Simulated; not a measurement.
Consider OsRu.

Space group P-6m2; the calculation finds a residual pressure of about −13 GPa at this fixed cell. The cell comes from a database of computed structures, not from a measurement.

```
Ru Os
1.0
     2.72701    0.00000    0.00000
    -1.36351    2.36166    0.00000
     0.00000    0.00000    4.30032
Ru Os
1 1
Direct
  0.00000 0.00000 0.00000
  0.33333 0.66667 0.50000
```

Computed with DFT LDA, scalar-relativistic, plane waves, PAW.

**Predict the deformation density (crystal less neutral atoms): where will charge gather?**

Os–Ru (2.66 Å): Δρ is +0.07 e/Å³ at the midpoint.
- Ru–Ru (2.73 Å): Δρ is +0.06 e/Å³ at the midpoint.
- Os–Os (2.73 Å): Δρ is +0.05 e/Å³ at the midpoint.
- Over the whole cell, outside the masked cores, the largest gain, 0.07 e/Å³, lies 1.3 Å from a ruthenium nucleus and 1.3 Å from an osmium one, and the largest loss lies at the edge of the masked core of Ru.
- The rearranged charge, half the integral of |Δρ|, is about 0.30 e an atom.
- Bader charges: Ru +0.05 and Os −0.05 e. Among metals such charges hang on how the charge between the atoms is shared out.

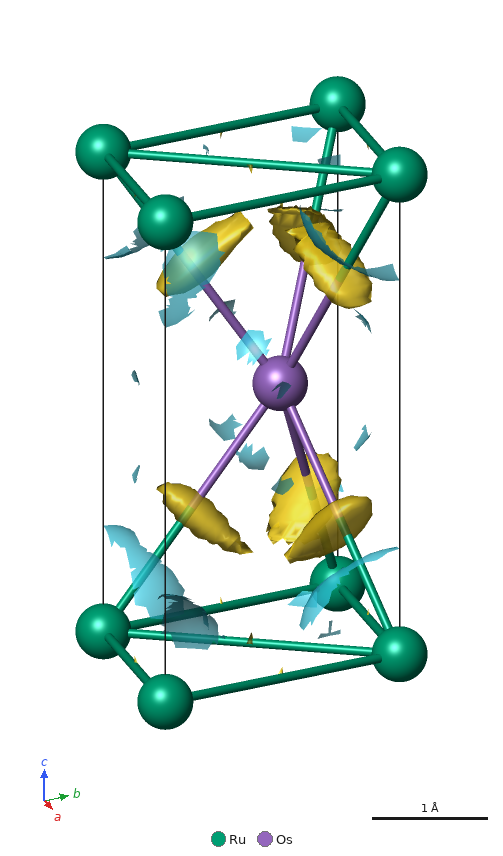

Computed deformation density: yellow surfaces at +0.06 and cyan ones at −0.06 e/Å³, in the conventional cell seen slightly off an axis (the regions close to the nuclei are left out).

Cores are masked to 0.9 Å (Ru) and 0.9 Å (Os).

In a PAW calculation such maps are meaningful between the atoms, not at the nuclei.

Run time: 33 s on 1 thread of Arm Neoverse N1, on a shared host, peak memory 0.38 GiB.
